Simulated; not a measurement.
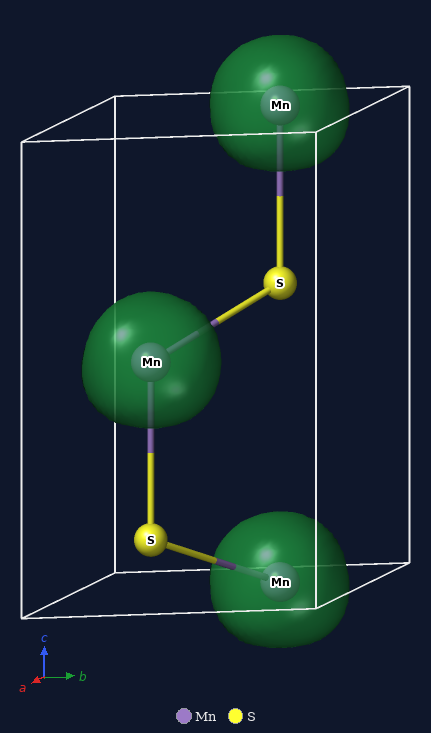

Figure. MnS. Isosurfaces of the magnetisation density (up minus down) at +0.2 (green) and −0.2 e/Å³ (red), seen slightly off an axis. Sticks mark near contacts.

Space group P6₃mc; a cell that goes back to a database of computed crystals (as listed there, or changed since), not necessarily the ambient phase; computed pressure about −8 GPa in this cell; spin-polarised.

Method: Kohn-Sham DFT of a periodic cell, PBEsol, built-in PAW.

Question: Which atoms carry the moments, and with what signs?

Answer: The largest spin moments sit on Mn: +3.5 μB (×2) in one cell of 4 atoms: parallel moments (a ferromagnetic arrangement) in this solution. The cell of the calculation (4 atoms) carries 8.0 μB of net spin moment. Only one sign reaches the isovalue.

Run time: the PBEsol single point behind this (4 atoms in its input) took 5.9 s on 2 threads of AMD EPYC 7R13 (Zen 3), with a peak memory of 0.45 GiB. The host was shared, and the program was a development build.
